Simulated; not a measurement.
A series of calculations on In

Part 1: Scan

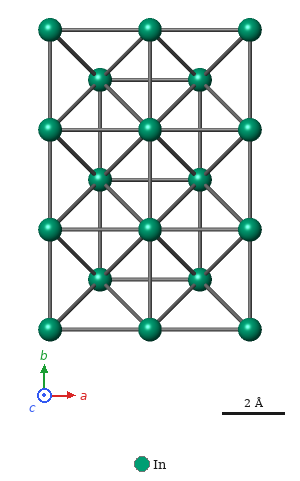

Energy scan for solid In (I4/mmm), in which the cell is strained along x and oppositely along y, with the atoms kept at their fractional coordinates. x, y and z are the Cartesian axes of the input. The picture shows the reference cell. A ball-and-stick model of the conventional cell (2 times the calculation's cell), repeated 2 × 3 × 2 with one cell outlined, seen along the c axis. Lengths and directions refer to the drawn axes.

Method: DFT PBE, scalar-relativistic, plane waves, PAW. Settings: plane-wave cutoff 420 eV; k-point mesh 20 × 20 × 20; occupations gaussian; smearing width 0.15 eV; no spin polarisation. Energies (free energies at the smearing named) are counted from the cell as listed in its source, which wasn't relaxed.

The input:
```yaml
crystal:
  lattice:
    - [-1.62615, 1.62615, 2.47395]
    - [1.62615, -1.62615, 2.47395]
    - [1.62615, 1.62615, -2.47395]
  atoms:
    - { symbol: In, position: [0.0, 0.0, 0.0] }
basis:
  ecutwfc: 420
kpoints:
  mp_grid: { grid: [20, 20, 20] }
hamiltonian:
  xc: pbe
scf:
  occupations: { method: gaussian, width: 0.15 }
output:
  forces: true
  stress: true
  eigenvalues: true
  write_density: true
  write_potential: true
  elf: true
  volumetric_format: npy
```

Launched with:
```bash
dft run input.yaml --threads 1 --pin off --max-ram 2560MiB --backend cpu --events-out ev --progress --plain --runs-dir out
```

Q: Predict the energy profile (the strain: −0.0200, −0.0150, −0.0100, −0.0050, 0.0000, 0.0025, 0.0050, 0.0075, 0.0100, 0.0125, 0.0150, 0.0175, 0.0200).

A:
| strain | E − E(ref) (meV/atom) |
| --- | --- |
| −0.0200 | 1.54 |
| −0.0150 | 0.78 |
| −0.0100 | 0.31 |
| −0.0050 | 0.07 |
| 0.0000 | 0.00 |
| 0.0025 | 0.02 |
| 0.0050 | 0.07 |
| 0.0075 | 0.16 |
| 0.0100 | 0.31 |
| 0.0125 | 0.51 |
| 0.0150 | 0.78 |
| 0.0175 | 1.12 |
| 0.0200 | 1.54 |

Points that are alike by symmetry were computed once.

Of the computed points the lowest is at the strain 0.00, 0.00 meV/atom. At the ends of the scan the energy is 1.54 meV/atom (−0.02) and 1.54 meV/atom (0.02). The unrelaxed reference is under a pressure of 2.0 GPa. The distortion takes the space group from I4/mmm to Immm. At the strain −0.02 the cell of the drawing goes a 3.252 → 3.187 Å, b 3.252 → 3.317 Å.

As a plot (hollow markers are points alike by symmetry):

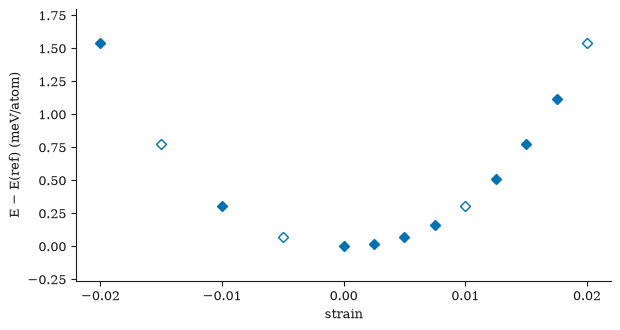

Part 2: Scan

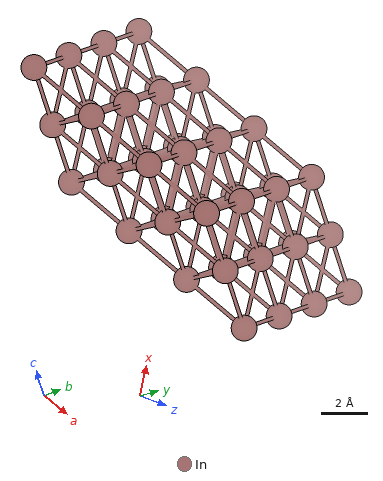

A scan of solid In (I4/mmm): the cell is strained equally along x and y and separately along z, with the atoms kept at their fractional coordinates. x, y and z are the Cartesian axes of the input. The picture shows the reference cell. Style: ball-and-stick. Shown: the cell of the calculation, repeated 3 × 3 × 2 with one cell outlined, slightly off an axis.

Method: DFT PBE, scalar-relativistic, plane waves, PAW. Set-up: plane-wave cutoff 420 eV; k-point mesh 20 × 20 × 20; occupations gaussian; smearing width 0.15 eV; no spin polarisation. Energies (free energies at the smearing named) are counted from the cell as listed in its source, which wasn't relaxed.

Input file:

The input is the one shown above.

Question: Predict the energy profile on a grid with rows −0.030, −0.015, 0.000, 0.015, 0.030 and columns −0.030, −0.015, 0.000, 0.015, 0.030 (strain along x and y; strain along z).

Answer: Rows: strain along x and y; columns: strain along z; values in meV/atom.

```csv
,−0.030,−0.015,0.000,0.015,0.030
−0.030,62.7,47.7,34.9,24.1,15.6
−0.015,33.7,22.7,13.9,6.9,1.5
0.000,13.0,5.5,0.0,−3.6,−5.8
0.015,−0.2,−4.6,−7.2,−8.1,−7.4
0.030,−6.9,−8.2,−8.3,−6.8,−3.8
```

In pairs of (strain along x and y; strain along z): the lowest computed points lie at (0.030, −0.015), (0.030, 0.000) (−8.3 meV/atom), the highest at (−0.030, −0.030) (62.7 meV/atom). It lies on the edge of the grid, so the true minimum may be outside the range scanned. The pressure runs from −1.2 GPa at (0.030, 0.030) to 7.2 GPa at (−0.030, −0.030).

Part 3: Energy map

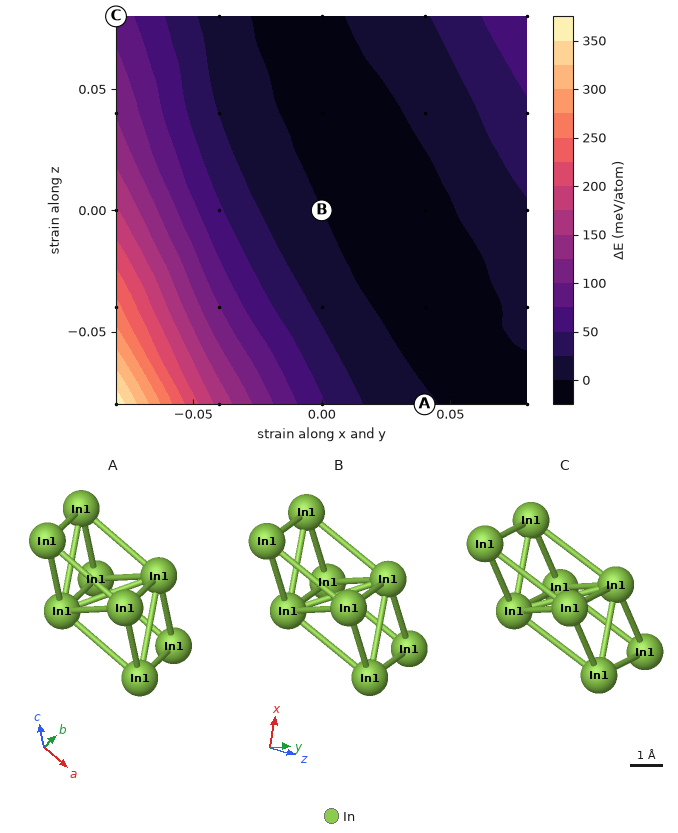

Energy scan for solid In (I4/mmm), in which the cell is strained equally along x and y and separately along z, with the atoms kept at their fractional coordinates. x, y and z are the Cartesian axes of the input. The map is interpolated between the computed points (dots). The lettered frames are marked on it. A ball-and-stick model of the cell of the calculation, seen slightly off an axis.

Method: DFT PBE, scalar-relativistic, plane waves, PAW. Settings: plane-wave cutoff 420 eV; k-point mesh 20 × 20 × 20; occupations gaussian; smearing width 0.15 eV; no spin polarisation. Energies (free energies at the smearing named) are counted from the cell as listed in its source, which wasn't relaxed.

Question: Describe the energy landscape.

Answer: In pairs of (strain along x and y; strain along z): the lowest computed point lies at (0.040, −0.040) (−8 meV/atom), the highest at (−0.080, −0.080) (367 meV/atom). The valley is tilted: raising the in-plane strain is made harder by raising the strain along z. Over the ranges scanned the energy rises more along the first axis, the in-plane strain. The pressure runs from −4.0 GPa at (0.080, 0.080) to 22.8 GPa at (−0.080, −0.080). The frames lie at A (0.040, −0.080): 2 meV/atom, B (0.000, 0.000): 0 meV/atom, C (−0.080, 0.080): 89 meV/atom.

Timing: 56 of the runs behind this (PBE single point) took 9.9 to 28 s of wall time each (median 11 s), on one thread of Arm Neoverse V1 or Arm Neoverse V2. The hosts were shared with other jobs. The program was a development build.
